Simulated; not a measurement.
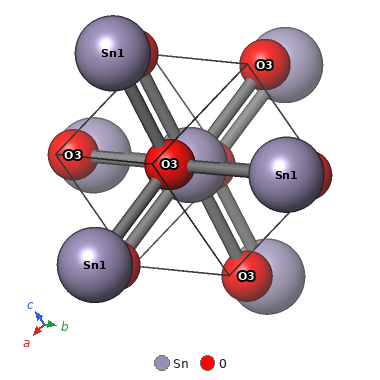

The system is SnO2 (R-3m, No. 166; 3 atoms in the cell); the picture shows the reference structure. The energy is mapped over the lattice constants a and c of the conventional cell. First axis: lattice constant a (and b). Second axis: lattice constant c. Nothing is relaxed (fractional coordinates fixed). Grid: 7 × 7 points. Points are written as (first, second). All energies are given in meV/atom relative to the lowest grid point. The calculation used DFT PBE, scalar-relativistic, plane waves, PAW. Settings: cutoff 520 eV, k-mesh 12×12×12, gaussian smearing 0.05 eV, no spin polarisation.

Its coordinates:

```yaml
crystal:
  lattice:
    - [1.61677, 0.93344, 4.91826]
    - [-1.61677, 0.93344, 4.91826]
    - [0.00000, -1.86688, 4.91826]
  atoms:
    - { symbol: Sn, position: [0.50000, 0.50000, 0.50000] }
    - { symbol: O, position: [0.23488, 0.23488, 0.23488] }
    - { symbol: O, position: [0.76512, 0.76512, 0.76512] }
```

Range: lattice constant a (and b) from 3.072 to 3.395 Å; lattice constant c from 13.574 to 15.935 Å.

### What will the energy surface look like?

The lowest grid point is at (3.234 Å, 14.755 Å). No other kind of well shows on this grid. The highest grid point, (3.072 Å, 13.574 Å), lies 226 meV/atom above the lowest. Round the minimum the valley is somewhat tilted: raising lattice constant a (and b) shifts the best value of lattice constant c downwards (coupling k₁₂/√(k₁₁k₂₂) about 0.5). The gap on the k-mesh is 2.0 eV at the lowest point and runs from 1.0 to 3.2 eV over the map.

| lattice constant c ↓, lattice constant a (and b) → | 3.072 | 3.126 | 3.180 | 3.234 | 3.287 | 3.341 | 3.395 |
| --- | --- | --- | --- | --- | --- | --- | --- |
| 15.935 | 82 | 39 | 22 | 27 | 52 | 93 | 148 |
| 15.542 | 85 | 35 | 12 | 12 | 33 | 70 | 123 |
| 15.148 | 96 | 38 | 8 | 3 | 19 | 53 | 102 |
| 14.755 | 115 | 49 | 12 | 0 | 10 | 40 | 85 |
| 14.361 | 143 | 67 | 22 | 3 | 8 | 32 | 73 |
| 13.968 | 180 | 94 | 39 | 13 | 11 | 29 | 66 |
| 13.574 | 226 | 128 | 64 | 29 | 20 | 32 | 63 |

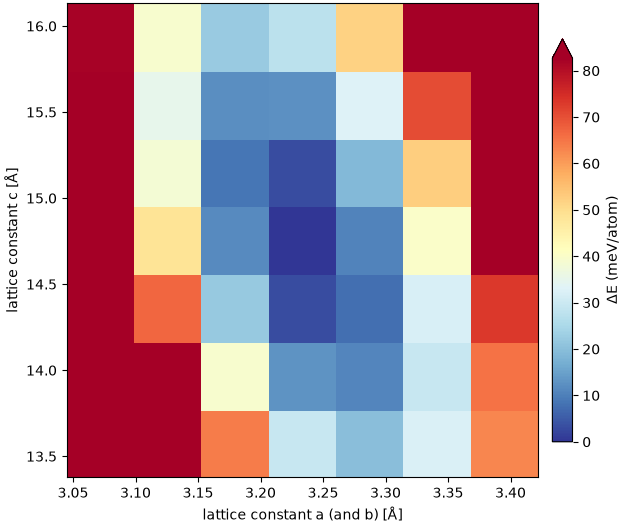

The picture shows one coloured cell a grid point, one colour for all values above the top of the scale.

Each point was launched as `dft run input.yaml --threads 1 --pin off --max-ram 2048MiB --backend cpu --events-out ev --progress --plain --runs-dir out`. The whole map (49 points run) took 16 min on 1 thread of Arm Neoverse N1, with other jobs on the host.

PAW datasets: the set soft_1.
